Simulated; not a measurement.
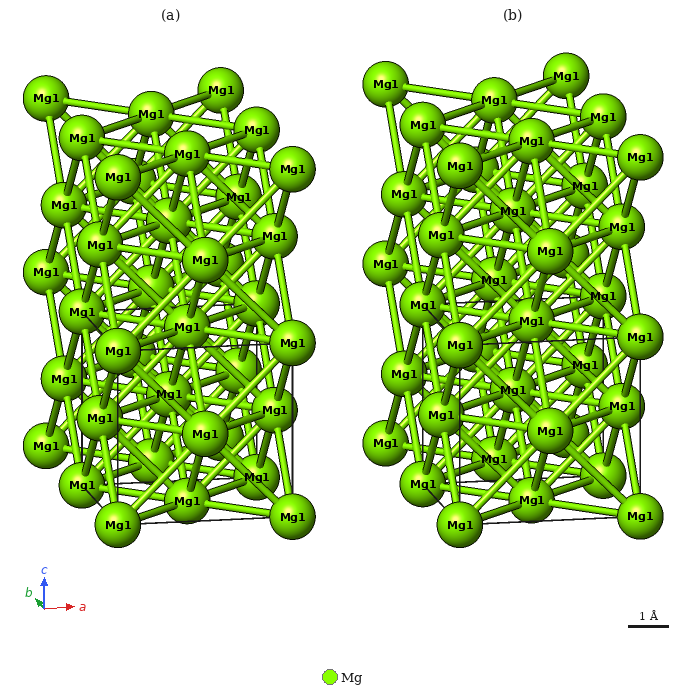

Left: a symmetric starting cell of Mg. Right: the same structure after one change, at the same scale. A ball-and-stick model of the conventional cell (4 times the calculation's cell), repeated 1 × 2 × 2 with one cell outlined, seen slightly off an axis. Lengths and directions refer to the drawn axes.

Level of theory: DFT PBEsol, scalar-relativistic, plane waves, PAW. Settings: plane-wave cutoff 420 eV; k-point mesh 16 × 16 × 16; occupations gaussian; smearing width 0.1 eV; no spin polarisation.

> Which change leads from the left to the right?

All lengths are scaled by +3.3 % (volume +10.4 %), the atoms keeping their fractional coordinates. No relaxation follows. The starting cell wasn't computed here and needn't be at equilibrium, so the pressure needn't be due to the change alone.

> And its effect?

The pressure is −2.9 GPa (not all of it need come from the change, since the unchanged cell can be under pressure at this level too). All forces vanish by symmetry. Some distances before and after: Mg–Mg 3.174 → 3.280 Å. The space group stays Fm-3m (No. 225).

Time and hardware: the PBEsol single point behind this took 5.9 s of wall time on one thread (processor not recorded). The command was `dft run input.yaml --threads 1 --pin off --max-ram 1331MiB --backend cpu --events-out ev --progress --plain --runs-dir out`. The program was a development build.
